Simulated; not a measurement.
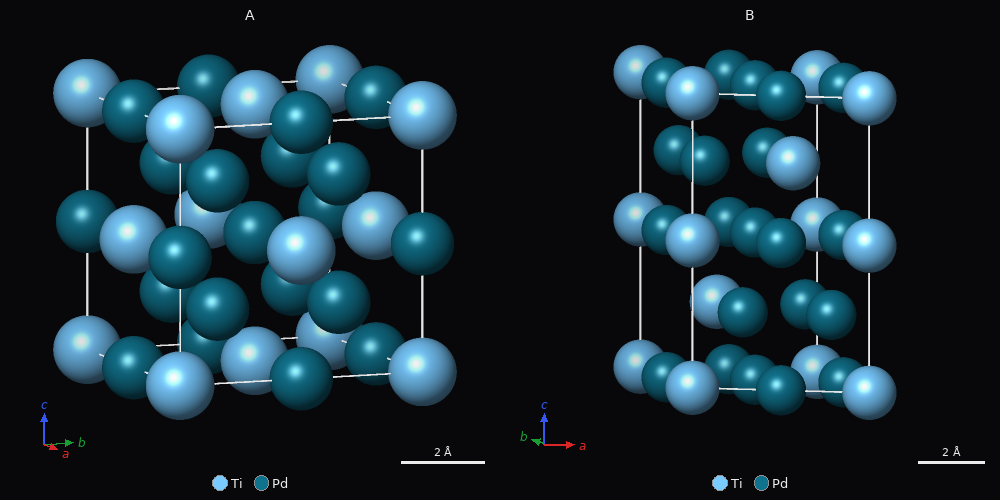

Two structures of TiPd$_{3}$, each relaxed to rest (conventional cells in solid outline, small ones repeated, not to one scale). Method: DFT PBE, scalar-relativistic, plane waves, PAW, without spin polarisation.

Which structures are these?

Answer. A: D0₃ (BiF₃ or Fe₃Al type), Fm-3m. B: 16 atoms a cell on a primitive hexagonal lattice, P6_3/mmc.

What is the energy order of the two?

Answer. B is lower, by 182 meV/atom at this level of theory (energies at zero smearing). Volumes: A 15.4, B 15.1 Å³/atom.

One or both may be structure types tried for this composition rather than known phases.

Run times: of two timed runs behind this (PBE cell relaxation), the shorter needed 16 s of wall time and the longer 5.2 min, on one thread of Intel Xeon 6975P-C (Granite Rapids). Shared hosts; development build.
